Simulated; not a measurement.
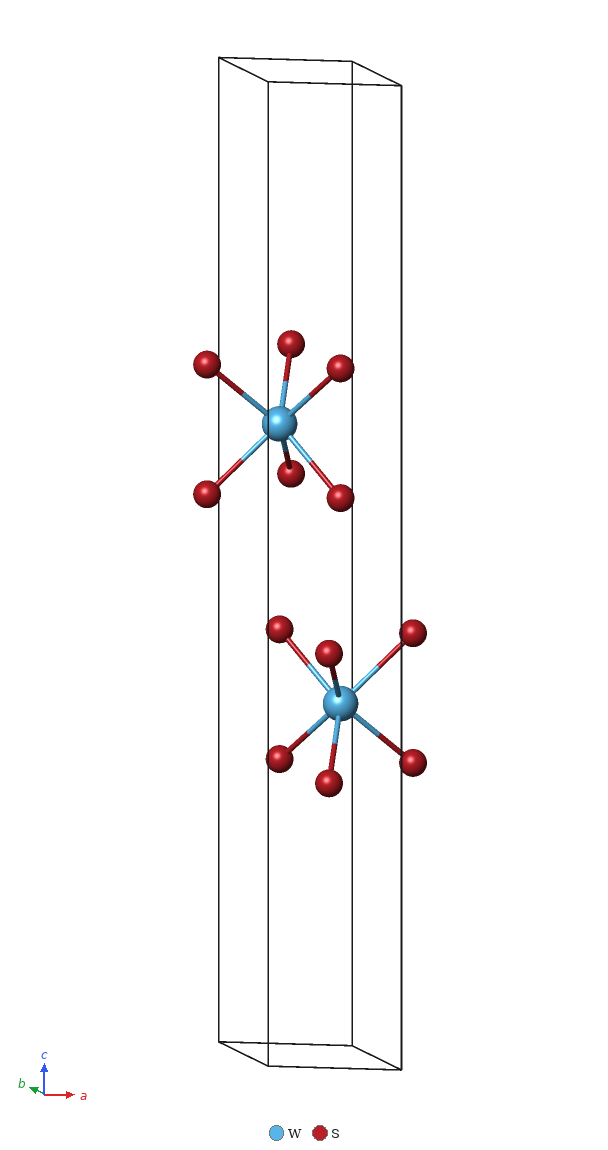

Drawn in the ball-and-stick manner and seen slightly off an axis. The wireframe shows the simulation cell. Some neighbours outside the box are added.

Describe the arrangement of the atoms.

- Chemical formula WS$_{2}$.
- Content of the cell: 2 W, 4 S (Z = 2).
- About every W there are six S in a trigonal prismatic arrangement. S is linked to three W in a trigonal pyramidal arrangement. Some metal-metal contacts may not be counted.
- The contacts within bonding distance build WS2 layers parallel to (001).

The cell started as a structure listed in the Materials Project. Earlier steps of the study, as a rule a relaxation of our own, may have changed the cell and positions, so they can lie some per cent off the listed ones. It was run through an electronic-structure code as a DFT input.

A run of the PBE+D3(BJ) single point behind this (6 atoms in its input) took 2.5 s of wall time on one thread of Arm Neoverse V2, with a peak memory of 0.41 GiB. The host was shared, and the program was a development build.
